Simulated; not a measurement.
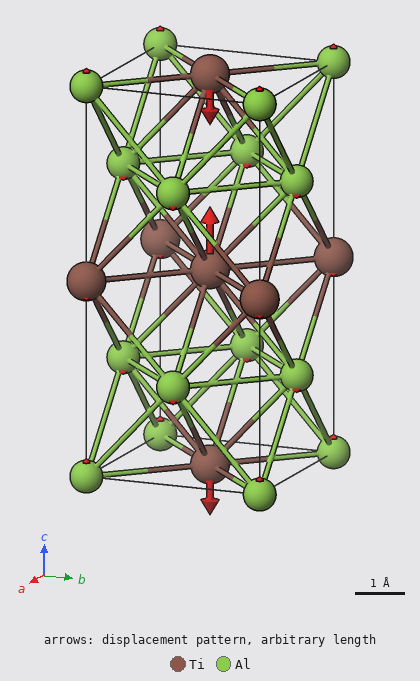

The lowest optical mode of solid Ti3Al5, space group P4/mmm (No. 123), at the zone centre. Displacements are drawn as red arrows; their common scale and sign are arbitrary. Style: ball-and-stick. Shown: the cell of the calculation, slightly off an axis.

These are results of DFT r2SCAN, scalar-relativistic, plane waves, PAW, not measurements. Settings: plane-wave cutoff 500 eV; k-point mesh 10 × 10 × 6; occupations gaussian; smearing width 0.15 eV; no spin polarisation.

### Is the structure stable against all modes at this point?

Yes: this softest mode has a real frequency, and so have all others here. That speaks for this wave vector alone: the rest of the zone isn't judged here. This is the A₂u mode at 130 cm⁻¹, the lowest optical level, infrared-active by symmetry. The Ti (1d) and Al (1a) sublattices move against the Ti (1c) and Al (4i) and Ti (1b) sublattices, along c; the kinetic energy is shared as Ti 98 %, Al 2 %. In this calculation the crystal has no gap, so free carriers would screen its infrared response.

Time and hardware: the r2SCAN phonon run behind this took 3.7 min on 2 threads of Intel Xeon 6975P-C (Granite Rapids), with a peak memory of 1.4 GiB. Command: `dft run input.yaml --threads 2 --pin off --max-ram 5120MiB --backend cpu --events-out ev --progress --plain --runs-dir out`. The host was shared, and the program was a development build.
